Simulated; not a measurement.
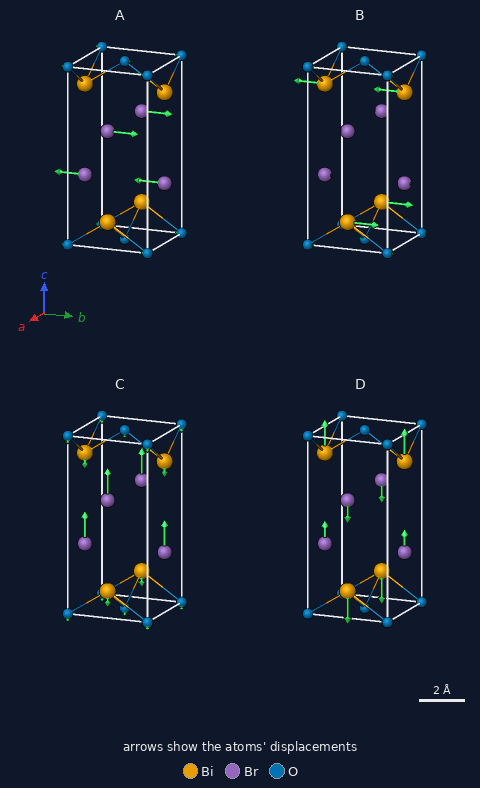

Four optical modes of solid BiBrO at the zone centre, in no order (one member of each degenerate set). The green arrows are the displacements of the atoms (eigenvector over the root of the mass), of arbitrary overall length and sign. A ball-and-stick model of the cell of the calculation, seen slightly off an axis. Only the shorter bonds are drawn.

Level of theory: DFT PBEsol, scalar-relativistic, plane waves, PAW. (plane-wave cutoff 420 eV; k-point mesh 8 × 8 × 4; occupations gaussian; smearing width 0.05 eV; no spin polarisation)

Frequencies are those without the non-analytic (LO–TO) term.

### Order them from the lowest to the highest frequency (imaginary ones first).

B (69 cm⁻¹), A (83 cm⁻¹), C (103 cm⁻¹), D (161 cm⁻¹). B, E_g: All motion is along b; atoms of one kind move against one another, with no net shift of any sublattice. A, E_g: The Bi atoms hardly move; all motion is along b; atoms of one kind move against one another, with no net shift of any sublattice. C, A₂u: The Br sublattice moves against the Bi and O sublattices, along c; the kinetic energy is shared as Br 73 %, Bi 27 %. D, A₁g: The O atoms stay at rest; all motion is along c; atoms of one kind move against one another, with no net shift of any sublattice; the kinetic energy is shared as Bi 86 %, Br 14 %.

Timing: the PBEsol phonon run behind this needed 96 s of wall time on 2 threads of Arm Neoverse V1, with a peak memory of 0.71 GiB. Command: `dft run input.yaml --threads 2 --pin off --max-ram 5120MiB --backend cpu --events-out ev --progress --plain --runs-dir out`. The host was shared, and the program was a development build.
